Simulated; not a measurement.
A periodic structure is given below.

```xyz
8
Lattice="5.2125 0.0000 0.0000 0.0000 3.6511 0.0000 -1.2202 0.0000 9.4559" Properties=species:S:1:pos:R:3 pbc="T T T"
Hf    0.6924    2.7383    6.1199
Hf    3.3000    0.9128    3.3359
S     4.3484    2.7383    1.7663
S    -0.3560    0.9128    7.6896
S     0.6932    0.9128    4.2514
S     3.2991    2.7383    5.2045
S     1.7419    0.9128    7.6906
S     2.2504    2.7383    1.7653
```

**Summarise the structure in words.**

Chemical formula HfS₃. It belongs to space group P2_1/m (No. 11) and has a primitive monoclinic lattice. The cell holds 8 atoms (2 Hf, 6 S), Z = 2. Each Hf atom is coordinated by eight S at 2.61 to 2.76 Å. S takes three kinds of site: 2e with two Hf and one S in a trigonal pyramidal arrangement (2.63 Å to Hf, 2.10 Å to S); 2e with four Hf at 2.61 to 2.76 Å; 2e with two Hf and one S in a trigonal pyramidal arrangement (2.63 Å to Hf, 2.10 Å to S). Some metal-metal contacts may not be counted. The contacts within bonding distance build HfS3 layers parallel to (001).

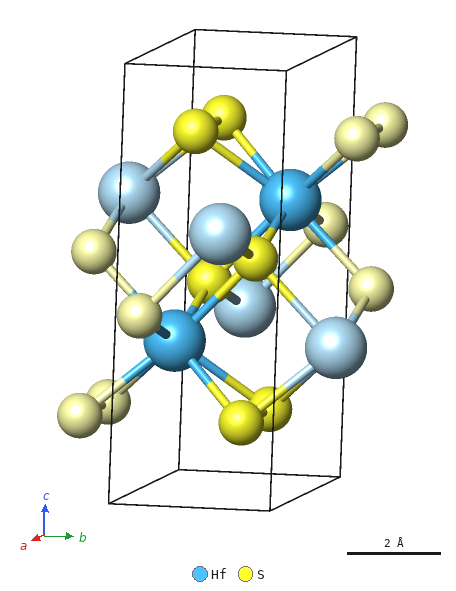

An orthographic ball-and-stick view of the structure, slightly off an axis. The lines enclose the conventional unit cell; boundary atoms appear with their images. Periodic images bonded to atoms of the box are shown as well, in fainter colours.

Source of the structure: a structure listed in the Materials Project. The cell was then strained or its atoms displaced on purpose. It was set up as input for a calculation with the program.
